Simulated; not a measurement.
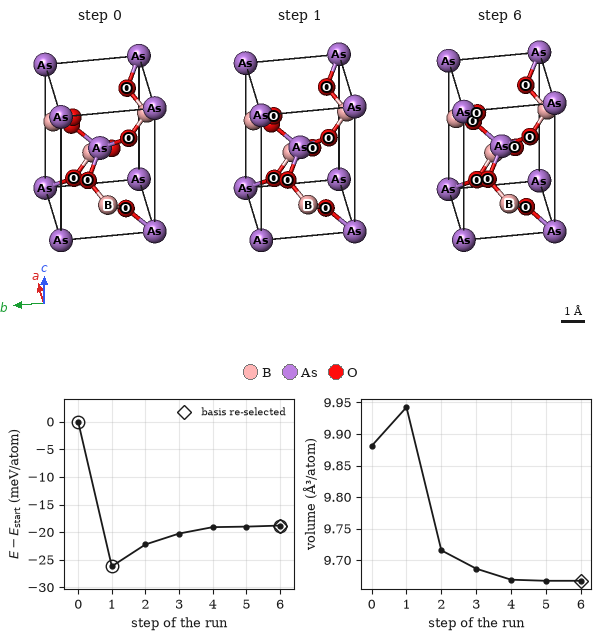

Frames of a relaxation of solid BAsO4 (set up in I-4), marked on the history of the run. The picture is a ball-and-stick view of the conventional cell (2 times the calculation's cell), seen from a free direction. Lengths and directions refer to the drawn axes.

Case: relaxed at 12 GPa.

All numbers below come from an electronic-structure code, DFT r2SCAN, scalar-relativistic, plane waves, PAW. Set-up: plane-wave cutoff 500 eV; k-point mesh 8 × 8 × 8; occupations gaussian; smearing width 0.02 eV; target pressure 12 GPa; no spin polarisation; cell and atoms relaxed; force threshold 0.008 eV/Å; at most 50 steps.

> Describe the path.

The energy falls by 18.8 meV per atom in 5 accepted moves (6 points after the start). With the target pressure of 12 GPa, the enthalpy E + pV changes by −34.8 meV per atom. Largest force component: 1.3 eV/Å at the start, 0.0029 eV/Å at the end. Pressure: 24.23 GPa at the start and 12.01 GPa at the end. At 1 point the geometry stayed and the basis and grid were re-selected for the new cell (energy shift of 0.2 meV per atom at most each time). The largest moves relative to the cell, 0.096 Å, are those of O atoms. B and As stay in place. The volume changes by −2.2 %, with a = b 4.232 → 4.102 Å (−3.1 %), c 6.622 → 6.894 Å (+4.1 %). Near-neighbour distances that change, for instance: As–O 1.638 → 1.675 Å, B–O 1.424 → 1.454 Å. Bond angles that change, for instance: B–O–As 122.5° → 117.6°. The space group stays I-4 (No. 82). From step 0 to 1: O atoms move most (0.03 Å), volume +0.6 %, energy −26.2 meV per atom. From step 1 to 6: O atoms move most (0.07 Å), volume −2.8 %, energy +7.4 meV per atom.

| step | E − E(0), meV/atom | largest force component, eV/Å | pressure, GPa | volume, Å³/atom | note |
| --- | --- | --- | --- | --- | --- |
| 0 | 0.00 | 1.3462 | 24.23 | 9.881 |  |
| 1 | -26.20 | 0.7613 | 17.44 | 9.942 |  |
| 2 | -22.24 | 0.0449 | 12.10 | 9.716 |  |
| 3 | -20.26 | 0.0205 | 11.97 | 9.687 |  |
| 4 | -19.10 | 0.0267 | 11.85 | 9.669 |  |
| 5 | -19.01 | 0.0025 | 12.00 | 9.667 |  |
| 6 | -18.81 | 0.0029 | 12.01 | 9.667 | same geometry, new basis |

Timing: the run behind this (6 atoms in its input) took 3.9 min of wall time on one thread of Arm Neoverse V1, with a peak memory of 0.57 GiB. Launch command: `dft run input.yaml --threads 1 --pin off --max-ram 2560MiB --backend cpu --events-out ev --progress --plain --runs-dir out`. The host was shared, and the program was a development build.
